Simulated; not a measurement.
## Band-structure calculation of PtSe₄ (part 2 of 2)

The same run, continued: PtSe₄ (slab, 5 atoms in the cell); DFT PBEsol, spin-orbit coupling, plane waves, PAW; cutoff 420 eV, 9×9×1 k-mesh, Gaussian smearing of 0.1 eV. The structure derives from an entry of the Crystallography Open Database. It belongs to a series of runs on one base structure; here: bands of the relaxed slab with spin-orbit coupling.

Geometry of the input (Å; fractional positions):
```
3.7603  0.0000  0.0000
-1.8802  3.2565  0.0000
0.0000  0.0000  22.1900
Se 0.3333  0.6667  0.3591
Se 0.6667  0.3333  0.4370
Pt 0.0000  0.0000  0.5000
Se 0.3333  0.6667  0.5630
Se 0.6667  0.3333  0.6409
```

### Log, continued
```
  k-point 0: bands = ["-97.2864", "-97.2864", "-62.6598", "-62.6598", "-48.4693", "-48.4693", "-48.4675", "-48.4675", "-48.4552", "-48.4552", "-48.4501", "-48.4501", "-47.6949", "-47.6949", "-47.6440", "-47.6440", "-47.5741", "-47.5741", "-47.5733", "-47.5733", "-47.5666", "-47.5666", "-47.5516", "-47.5516", "-47.5348", "-47.5348", "-47.5311", "-47.5311", "-47.2519", "-47.2519", "-47.2519", "-47.2519", "-47.2407", "-47.2407", "-47.2407", "-47.2407", "-46.3595", "-46.3595", "-46.3594", "-46.3594", "-46.3498", "-46.3498", "-46.3498", "-46.3498", "-46.3451", "-46.3451", "-46.3451", "-46.3451", "-14.6203", "-14.6203", "-13.8877", "-13.8877", "-11.1150", "-11.1150", "-10.3670", "-10.3670", "-4.7445", "-4.7445", "-4.6149", "-4.6149", "-4.3680", "-4.3680", "-2.3010", "-2.3010", "-2.0473", "-2.0473", "-1.6956", "-1.6956", "-1.1434", "-1.1434", "-0.9582", "-0.9582", "-0.8675", "-0.8675", "-0.0047", "-0.0047", "0.3263", "0.3263", "0.3873", "0.3873", "0.9247", "0.9247", "1.3618", "1.3618", "1.5007", "1.5007", "2.9460", "2.9460", "3.0573", "3.0573", "5.2372", "5.2372", "5.8034", "5.8034", "6.3842", "6.3842", "6.5426", "6.5426", "7.2283", "7.2283", "7.9425", "7.9425", "8.2587", "8.2587", "8.6326", "8.6326", "8.7125", "8.7125", "9.0710", "9.0710", "9.5666", "9.5666", "10.0697", "10.0697"]
  k-point 1: bands = ["-97.2863", "-97.2863", "-62.6600", "-62.6600", "-48.4692", "-48.4692", "-48.4678", "-48.4678", "-48.4546", "-48.4546", "-48.4503", "-48.4503", "-47.6946", "-47.6946", "-47.6459", "-47.6459", "-47.5736", "-47.5736", "-47.5732", "-47.5732", "-47.5656", "-47.5656", "-47.5519", "-47.5519", "-47.5350", "-47.5350", "-47.5319", "-47.5319", "-47.2519", "-47.2519", "-47.2518", "-47.2518", "-47.2407", "-47.2407", "-47.2407", "-47.2407", "-46.3594", "-46.3594", "-46.3594", "-46.3594", "-46.3498", "-46.3498", "-46.3498", "-46.3498", "-46.3451", "-46.3451", "-46.3451", "-46.3451", "-14.4924", "-14.4924", "-13.7979", "-13.7979", "-11.0633", "-11.0633", "-10.4284", "-10.4284", "-4.7223", "-4.7223", "-4.6259", "-4.6259", "-4.3694", "-4.3694", "-2.7472", "-2.7472", "-2.3878", "-2.3878", "-1.7167", "-1.7167", "-1.4780", "-1.4780", "-1.0193", "-1.0193", "-0.7306", "-0.7306", "-0.6313", "-0.6313", "0.1139", "0.1139", "0.7130", "0.7130", "0.9819", "0.9819", "1.4141", "1.4141", "1.8781", "1.8781", "2.7706", "2.7706", "3.0484", "3.0484", "5.7290", "5.7290", "6.1678", "6.1678", "6.4052", "6.4052", "6.6821", "6.6821", "7.2113", "7.2113", "7.9262", "7.9262", "8.3846", "8.3846", "8.5094", "8.5094", "8.6975", "8.6975", "9.0081", "9.0081", "9.6209", "9.6209", "9.9966", "9.9966"]
  k-point 2: bands = ["-97.2863", "-97.2863", "-62.6604", "-62.6604", "-48.4694", "-48.4694", "-48.4679", "-48.4679", "-48.4531", "-48.4531", "-48.4507", "-48.4507", "-47.6939", "-47.6939", "-47.6503", "-47.6503", "-47.5735", "-47.5735", "-47.5721", "-47.5721", "-47.5633", "-47.5633", "-47.5526", "-47.5526", "-47.5401", "-47.5401", "-47.5294", "-47.5294", "-47.2518", "-47.2518", "-47.2518", "-47.2518", "-47.2407", "-47.2407", "-47.2407", "-47.2407", "-46.3593", "-46.3593", "-46.3593", "-46.3593", "-46.3498", "-46.3498", "-46.3498", "-46.3498", "-46.3451", "-46.3451", "-46.3451", "-46.3450", "-14.1286", "-14.1286", "-13.5479", "-13.5479", "-10.9618", "-10.9618", "-10.6050", "-10.6050", "-4.8656", "-4.8656", "-4.6757", "-4.6757", "-4.3177", "-4.3177", "-3.7134", "-3.7134", "-2.7428", "-2.7428", "-2.2101", "-2.2101", "-1.8806", "-1.8806", "-1.1849", "-1.1849", "-0.6962", "-0.6962", "-0.5667", "-0.5667", "-0.2145", "-0.2145", "-0.0846", "-0.0846", "1.1325", "1.1325", "1.4576", "1.4576", "1.7974", "1.7974", "3.0760", "3.0760", "3.2849", "3.2849", "5.7783", "5.7783", "6.6423", "6.6423", "6.8147", "6.8147", "7.0236", "7.0236", "7.8069", "7.8069", "7.9536", "7.9536", "8.3697", "8.3697", "8.7699", "8.7699", "8.9947", "8.9947", "9.2815", "9.2815", "10.0496", "10.0496", "10.4691", "10.4691"]
  k-point 11: bands = ["-97.2862", "-97.2862", "-62.6612", "-62.6612", "-48.4698", "-48.4698", "-48.4680", "-48.4680", "-48.4521", "-48.4521", "-48.4497", "-48.4497", "-47.6916", "-47.6916", "-47.6604", "-47.6604", "-47.5727", "-47.5727", "-47.5660", "-47.5660", "-47.5637", "-47.5637", "-47.5585", "-47.5585", "-47.5431", "-47.5431", "-47.5272", "-47.5272", "-47.2518", "-47.2518", "-47.2516", "-47.2516", "-47.2408", "-47.2408", "-47.2407", "-47.2407", "-46.3591", "-46.3591", "-46.3590", "-46.3590", "-46.3499", "-46.3499", "-46.3498", "-46.3498", "-46.3450", "-46.3450", "-46.3449", "-46.3449", "-12.7452", "-12.7452", "-12.7077", "-12.7077", "-11.2210", "-11.2210", "-11.2168", "-11.2168", "-5.5468", "-5.5468", "-4.7349", "-4.7349", "-4.6789", "-4.6789", "-4.2023", "-4.2023", "-4.1117", "-4.1117", "-3.9679", "-3.9679", "-1.9389", "-1.9389", "-1.7088", "-1.7088", "-0.9591", "-0.9591", "-0.8313", "-0.8313", "-0.4620", "-0.4620", "-0.3567", "-0.3567", "0.3838", "0.3838", "1.2635", "1.2635", "1.2930", "1.2930", "3.5474", "3.5474", "3.6312", "3.6312", "6.0222", "6.0222", "8.6419", "8.6419", "8.8254", "8.8254", "8.8891", "8.8891", "9.2310", "9.2310", "9.2797", "9.2797", "9.3378", "9.3378", "9.4285", "9.4285", "10.2015", "10.2015", "10.3981", "10.3981", "10.4499", "10.4499", "11.2882", "11.2882"]
--- Löwdin populations: 5 sites ---
  site symbol       q [e]
     0     Se     16.0939
     1     Se     15.8810
     2     Pt     17.7453
     3     Se     15.8810
     4     Se     16.0939
  spilling = 0.003719 (of n_electrons = 82.000000)
```

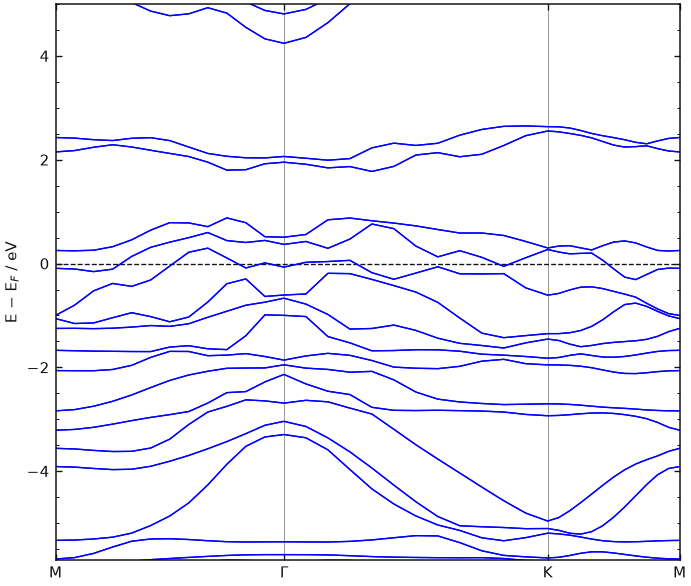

Band structure along M–Γ–K–M, with energies from the Fermi level. Bands cross the Fermi level: a metal at this level of theory.

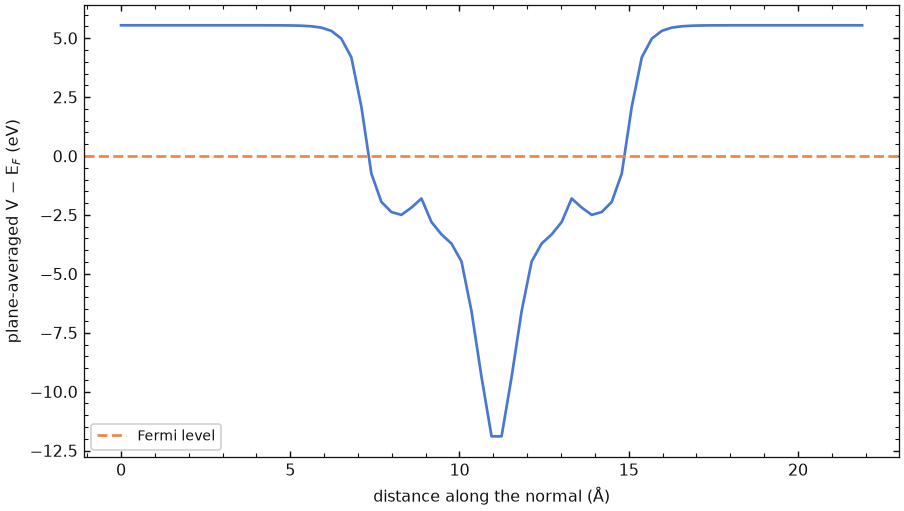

Plane average of the electrostatic potential energy of an electron across the cell, from the Fermi level. The vacuum level lies 5.55 eV above the Fermi level.

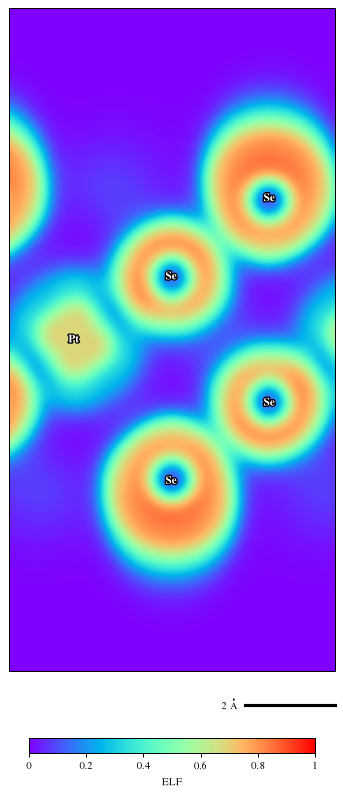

ELF on the (110) plane of the calculation cell, a cut from vacuum to vacuum. The plane passes through Se and Pt nuclei. Pt–Se (2.58 Å): the ELF is about 0.40 at the midpoint. Se–Se (2.78 Å): the ELF peaks at about 0.80 between the atoms. The strong features right at Pt lie inside the PAW spheres (semicore, d or f shells) and say nothing about bonding. The plotted fields are those of the smooth pseudo-waves, so they aren't physical inside the PAW spheres.

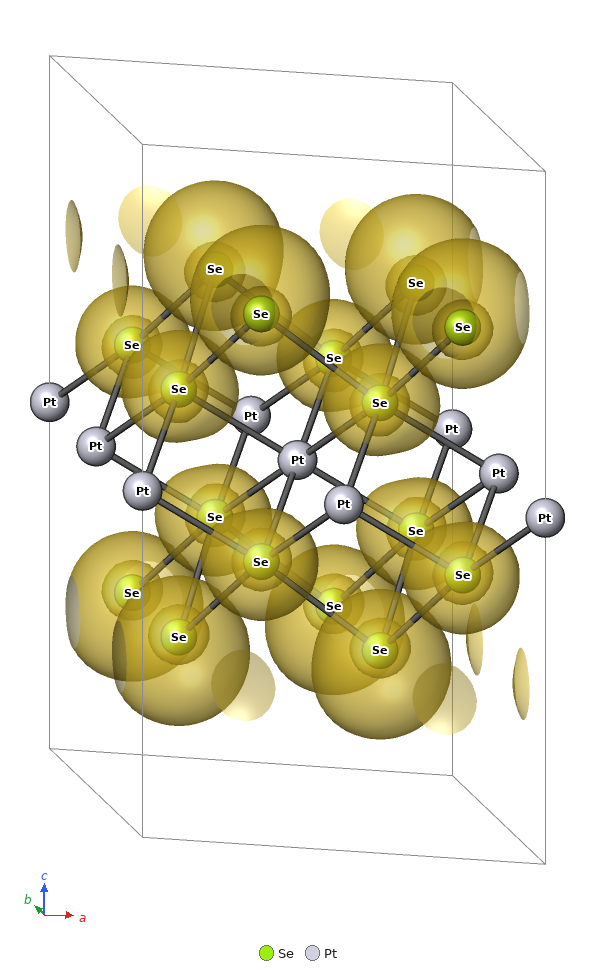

Isosurface of the ELF at 0.65 (yellow), seen slightly off an axis. Core shells and regions of very low density are left out. Sticks mark near contacts. Counts are for one cell; the picture repeats the cell along the surface. Along the contacts the grid gives the following. Pt–Se (2.58 Å): the ELF is about 0.40 at the midpoint. Se–Se (2.78 Å): the ELF peaks at about 0.80 between the atoms.

### Summary

- outcome: converged
- electrons treated: 82
- free energy: −34113.9289 eV
- work function, top face: 5.55 eV
- work function, bottom face: 5.55 eV
- Fermi energy: 0.993 eV
- gap on the k-point mesh: none (metallic)
- net moment of the cell: 0.00 μB
- integrated absolute moment: 0.00 μB
- work function (upper face): 5.55 eV
- largest force (length of the vector): 0.047 eV/Å
- wall time: 4.2 min (CPU time 8.4 min)
- peak memory: 2 GiB

### Remarks

Warnings of the run: the exchange-correlation potential is rough where the density is thin.

Hardware used: 2 threads of Arm Neoverse V2. The host was shared with other jobs. The program was a development build.
